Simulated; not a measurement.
# Mg (P1) in the unnamed code: convergence with wavefunction cutoff

Aim: find how far wavefunction cutoff must go before the results for Mg settle, at LDA. This setting moves, with any that are tied to it; all else stays.

Program: the unnamed code. These are calculated values, not measurements. Logs are shortened: lines on timing, memory, paths and dates and some standing lists are left out, and cuts for length are marked.

## (1) The cell of the first run

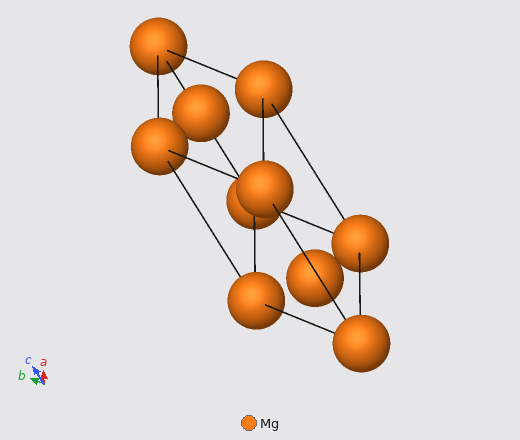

The structure, seen slightly off an axis (magnesium orange).

This isn't the form of Mg at room conditions, which is hcp.

The cell isn't the ideal one: atoms moved at random, drawn with an rms of 0.05 Å.

## (2) With wavefunction cutoff 400 eV

File input.yaml:

```yaml
crystal:
  lattice:
    - [1.5926943142, 0.9195424911, 7.6998773267]
    - [-1.5926943142, 0.9195424911, 7.6998773267]
    - [0.0, -1.8390849821, 7.6998773267]
  atoms:
    - { symbol: Mg, position: [0.765479, 0.79576, 0.775668] }
    - { symbol: Mg, position: [0.211488, 0.223567, 0.224828] }
    - { symbol: Mg, position: [0.011192, -0.004016, -0.005653] }
hamiltonian:
  xc: lda
  pseudopotentials: { kind: paw, source: jth, xc_functional: pbe }
kpoints:
  mp_grid: { grid: [7, 7, 7] }
scf:
  occupations: { method: cold, width: 0.05 }
output:
  forces: true
  stress: true
  eigenvalues: true
basis:
  ecutwfc: "400 eV"
```

Potentials or basis: JTH PAW.

Run with:

```
> dft run input.yaml --threads 2 --pin off --max-ram 5632MiB --backend cpu --events-out ev --progress --plain --runs-dir out
```

The log of the run:

```text
Warning: basis.ecutwfc = 400 eV is below the records' recommended 900 eV, and the density's cutoff is lower with it unless basis.ecutrho_ratio is high enough to keep the records' density cutoff: compare with a run at a higher cutoff
Warning: the checks of this Mg dataset prove no rule for summing its radial tables, as where they were carried onto another mesh than they were made on, and Gregory's rule is taken, under which a leading mesh point left out moves its sums only by what lay on the interval it spanned. That does not make them correct, and they differ from Quantum ESPRESSO's on this file; a re-export a fraction of a mesh step off can move them. hamiltonian.pseudopotentials.radial_quadrature: simpson_from_first_knot sums it by `pw.x`'s rule; on a PAW file no value gives `pw.x`'s numbers. What more to know: hamiltonian.pseudopotentials.radial_quadrature, in the input reference
Warning: RAYON_NUM_THREADS=2 ignored (pool sized by the plan → 2); use --threads N
basis.fft_grid_basis auto: the FFT boxes are laid along the combinations [[1, 0, -1], [0, 1, -1], [0, 0, 1]] of the cell's own vectors, 3.185, 3.185 and 7.916 Å long. The dense box has 24×24×54 points. Along the cell's own vectors, as sized, it would have 54×54×54, 5.06 times as many. basis.fft_grid_basis: typed keeps the cell's own vectors: state it where this run's energies or levels are differenced outside the engine with another run's, or held beside a run that keeps those vectors.
Engine: dft, x86_64-unknown-linux-gnu
Pseudopotentials: kind: paw
Pseudopotential: Mg, paw, valence charge 10, recommended cutoff 900 eV (normal), Mg.paw
Functional definition: SPW92
  exchange = slater_x
  correlation = pw_c
Crystal: 3 atoms, lattice volume = 67.661 Å³
Basis set: ecut = 400 eV, 1219 PW (Γ), FFT grids on a1−a3, a2−a3, a3
Bands: 19, of which v1, the nominal top of the filled ones, is band 15 counted from 1 (14 counted from 0)
Symmetry: 1 space group operations
Space group: P1 (ITA 1), of the structure as read, at distance tolerance 4.1e-5 Å
k-points: 172 of 343 (time reversal used)
Non-local potential: Mg, projectors of the file, l = 0: 2, l = 1: 2
PAW form: soft (Blöchl's): semilocal exchange-correlation on the pseudo side does not see the compensation charge
PAW frozen core: Mg, regenerated for the run's functional, and the local potential with it (the file was generated under x = pbe(κ = 0.804, μ = 0.2195149727645171), c = pbe(β = 0.06672455060314922))
PAW one-centre angular grid: Mg, 110 points (default); XC on 64 Gauss nodes
[... 15 lines left out ...]
Harris-Foulkes:  -5704.712154 eV  (|F-HF|=4.78e-8)
Internal energy: -5704.710440 eV  (E = F + TS)
E sigma→0 (E₀):  -5704.711582 eV
Entropy (-TS):   -0.001714 eV (-0.571 meV/atom)
Fermi energy:    6.552415 eV
Step filling:    the computed levels leave a gap of 0.0006 eV = 0.0 smearing widths at the electron count; against every level under it full and every level over it empty, smearing changes F+E_penalty+E_count by -0.970 meV and its σ→0 estimate by -0.399 meV
--- Per-component energies (eV) ---
  E_band       = -1046.464885
  E_kinetic    = 283.017502
  E_local      = -3664.246838  (includes V_loc(G=0)·N_el)
  E_nonlocal   = -968.480738
  E_hartree    = 1232.728701
  E_xc         = -95.842231
  E_vxc        = -125.122260  (∫ρ·V_xc dr)
  E_paw        = -285.762423  (= ΣΔE_a)
  E_vpaw       = 962.923911  (= ΣTr[D̂ρ^β])
  E_aug_tail   = -0.015677  (compensation charges beyond the density's cutoff)
  E_ewald      = -2206.560129
  E_core_change = 0.451394  (= ΣΔE_core)
  E_smearing   = -0.001714  (= −TS)
  E_closure    = 0.000000  (closes the sum)
  Σ components = -5704.712154   (vs F -5704.712154, Δ=0.00e0)
--- Forces (eV/Å), atoms counted from 1 ---
  atom   1  Mg     0.03551220    -0.00427675    -0.14596771
  atom   2  Mg     0.00137544     0.01753163     0.21461263
  atom   3  Mg    -0.03688766    -0.01325482    -0.06864615
  max |Σ_I F_I| component: 1.24e-6 eV/Å
--- Stress (GPa, compression-positive) ---
       -2.001364       0.033583       0.027001
        0.033583      -1.965199       0.010457
        0.027001       0.010457       0.093129
  P = ⅓ Tr σ = -1.2911 GPa (-12.911 kbar)
--- Band table (eV; the first three rows and the last of 172) ---
  k-point 0: bands = ["-68.9351", "-68.9334", "-68.9272", "-36.3595", "-36.3564", "-36.3397", "-36.3393", "-36.3377", "-36.3373", "-36.3313", "-36.3301", "-36.3281", "-0.6737", "1.7867", "1.9027", "9.0208", "9.0823", "17.4008", "17.4026"]
  k-point 1: bands = ["-68.9346", "-68.9331", "-68.9268", "-36.3592", "-36.3558", "-36.3434", "-36.3415", "-36.3408", "-36.3388", "-36.3354", "-36.3317", "-36.3292", "-0.2637", "2.0010", "2.4836", "8.9604", "9.8415", "13.3453", "14.2808"]
  k-point 2: bands = ["-68.9335", "-68.9323", "-68.9261", "-36.3599", "-36.3592", "-36.3522", "-36.3471", "-36.3440", "-36.3426", "-36.3416", "-36.3341", "-36.3317", "0.9540", "2.9579", "3.8878", "8.8873", "9.8442", "10.4602", "11.4966"]
  k-point 171: bands = ["-68.9327", "-68.9319", "-68.9255", "-36.3664", "-36.3635", "-36.3605", "-36.3491", "-36.3470", "-36.3440", "-36.3417", "-36.3365", "-36.3349", "3.0917", "4.1353", "5.5403", "6.9127", "7.7868", "8.2444", "10.0384"]
```

Run time: 2.7 s. Hardware: 2 threads of Intel Xeon 6975P-C (Granite Rapids), shared host; peak memory 0.49 GiB.

What came out:

```yaml
Free_energy: -5704.7122 eV
Pressure: -1.3 GPa
Largest_force: 0.215 eV/Å
Band_gap_on_the_k_mesh: none (metal or under the smearing width)
```

## (3) With wavefunction cutoff 500 eV

input.yaml: that of step 2 with these lines changed.

```diff
@@ -21,2 +21,2 @@
 basis:
-  ecutwfc: "400 eV"
+  ecutwfc: "500 eV"
```

Potentials or basis: JTH PAW.

Run with:

```
> dft run input.yaml --threads 2 --pin off --max-ram 5632MiB --backend cpu --events-out ev --progress --plain --runs-dir out
```

Run time: 3.4 s. Hardware: 2 threads of Intel Xeon 6975P-C (Granite Rapids), shared host; peak memory 0.53 GiB.

Results:

```
Free energy            : -5704.8271 eV
Pressure               : -1.3 GPa
Largest force          : 0.215 eV/Å
Band gap on the k mesh : none (metal or under the smearing width)
```

## (4) With wavefunction cutoff 600 eV

input.yaml: that of step 3 with these lines changed.

```diff
@@ -21,2 +21,2 @@
 basis:
-  ecutwfc: "500 eV"
+  ecutwfc: "600 eV"
```

Run with:

```
> dft run input.yaml --threads 2 --pin off --max-ram 5632MiB --backend cpu --events-out ev --progress --plain --runs-dir out
```

Run time: 4.6 s. Hardware: 2 threads of Intel Xeon 6975P-C (Granite Rapids), shared host; peak memory 0.62 GiB.

Results:

- Free energy: -5704.8533 eV
- Pressure: -1.3 GPa
- Largest force: 0.215 eV/Å
- Band gap on the k mesh: none (metal or under the smearing width)

## (5) With wavefunction cutoff 700 eV

input.yaml: that of step 4 with these lines changed.

```diff
@@ -21,2 +21,2 @@
 basis:
-  ecutwfc: "600 eV"
+  ecutwfc: "700 eV"
```

Run with:

```
> dft run input.yaml --threads 2 --pin off --max-ram 5632MiB --backend cpu --events-out ev --progress --plain --runs-dir out
```

It took 5.9 s on 2 threads of Intel Xeon 6975P-C (Granite Rapids), shared host; peak memory 0.69 GiB.

What came out:

```yaml
Free_energy: -5704.8567 eV
Pressure: -1.3 GPa
Largest_force: 0.215 eV/Å
Band_gap_on_the_k_mesh: none (metal or under the smearing width)
```

## (6) With wavefunction cutoff 850 eV

input.yaml: that of step 5 with these lines changed.

```diff
@@ -21,2 +21,2 @@
 basis:
-  ecutwfc: "700 eV"
+  ecutwfc: "850 eV"
```

Potentials or basis: JTH PAW.

Run with:

```
> dft run input.yaml --threads 2 --pin off --max-ram 5632MiB --backend cpu --events-out ev --progress --plain --runs-dir out
```

Wall time 7 s (2 threads of Intel Xeon 6975P-C (Granite Rapids), shared host); peak memory 0.84 GiB.

Results (log left out):

* Free energy: -5704.8657 eV
* Pressure: -1.3 GPa
* Largest force: 0.215 eV/Å
* Band gap on the k mesh: none (metal or under the smearing width)

## (7) With wavefunction cutoff 1000 eV

input.yaml: that of step 6 with these lines changed.

```diff
@@ -21,2 +21,2 @@
 basis:
-  ecutwfc: "850 eV"
+  ecutwfc: "1000 eV"
```

Run with:

```
> dft run input.yaml --threads 2 --pin off --max-ram 5632MiB --backend cpu --events-out ev --progress --plain --runs-dir out
```

It took 8.7 s on 2 threads of Intel Xeon 6975P-C (Granite Rapids), shared host; peak memory 1 GiB.

It converged, with:

| Property | Result |
| --- | --- |
| Free energy | -5704.8678 eV |
| Pressure | -1.3 GPa |
| Largest force | 0.215 eV/Å |
| Band gap on the k mesh | none (metal or under the smearing width) |

## (8) With wavefunction cutoff 1200 eV

input.yaml: that of step 7 with these lines changed.

```diff
@@ -21,2 +21,2 @@
 basis:
-  ecutwfc: "1000 eV"
+  ecutwfc: "1200 eV"
```

Run with:

```
> dft run input.yaml --threads 2 --pin off --max-ram 5632MiB --backend cpu --events-out ev --progress --plain --runs-dir out
```

Run time: 11 s. Hardware: 2 threads of Intel Xeon 6975P-C (Granite Rapids), shared host; peak memory 1.1 GiB.

It converged, with:

| Property | Result |
| --- | --- |
| Free energy | -5704.8688 eV |
| Pressure | -1.3 GPa |
| Largest force | 0.215 eV/Å |
| Band gap on the k mesh | none (metal or under the smearing width) |

## (9) With wavefunction cutoff 1400 eV

input.yaml: that of step 8 with these lines changed.

```diff
@@ -21,2 +21,2 @@
 basis:
-  ecutwfc: "1200 eV"
+  ecutwfc: "1400 eV"
```

Potentials or basis: JTH PAW.

Run with:

```
> dft run input.yaml --threads 2 --pin off --max-ram 5632MiB --backend cpu --events-out ev --progress --plain --runs-dir out
```

Wall time 14 s (2 threads of Intel Xeon 6975P-C (Granite Rapids), shared host); peak memory 1.3 GiB.

Results (log left out):

- Free energy: -5704.8696 eV
- Pressure: -1.3 GPa
- Largest force: 0.215 eV/Å
- Band gap on the k mesh: none (metal or under the smearing width)

## (10) With wavefunction cutoff 1700 eV

input.yaml: that of step 9 with these lines changed.

```diff
@@ -21,2 +21,2 @@
 basis:
-  ecutwfc: "1400 eV"
+  ecutwfc: "1700 eV"
```

Run with:

```
> dft run input.yaml --threads 2 --pin off --max-ram 5632MiB --backend cpu --events-out ev --progress --plain --runs-dir out
```

Wall time 20 s (2 threads of Intel Xeon 6975P-C (Granite Rapids), shared host); peak memory 1.7 GiB.

Results (log left out):

```
Free energy            : -5704.8698 eV
Pressure               : -1.3 GPa
Largest force          : 0.215 eV/Å
Band gap on the k mesh : none (metal or under the smearing width)
```

## (11) The series at a glance

```
wavefunction cutoff  energy less the tightest run, at zero smearing (meV/atom)  SCF cycles  CPU time (s)  peak memory (GiB)
             400 eV                                                      52.54           6           5.2               0.49
             500 eV                                                      14.22           6           6.7               0.53
             600 eV                                                       5.48           6             9               0.62
             700 eV                                                       4.37           6            12               0.69
             850 eV                                                       1.36           6            14               0.84
            1000 eV                                                       0.64           6            17                  1
            1200 eV                                                       0.32           6            22                1.1
            1400 eV                                                       0.06           6            28                1.3
            1700 eV                                                       0.00           6            39                1.7
```

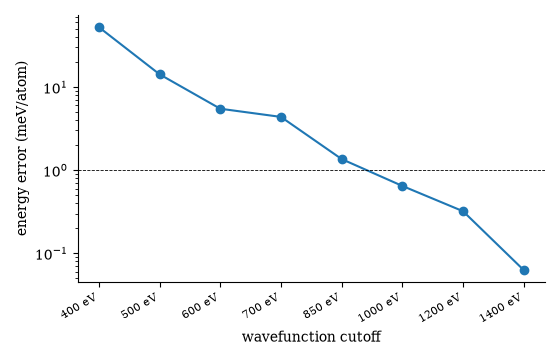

Size of the energy error against the tightest run, which is left out; errors under 0.01 meV/atom are drawn at 0.01, and the dashed line marks 1 meV/atom.

Against the tightest run, the energy stays within 1 meV/atom from 1000 eV on. The tightest run that finished is the yardstick and may itself not be fully converged.
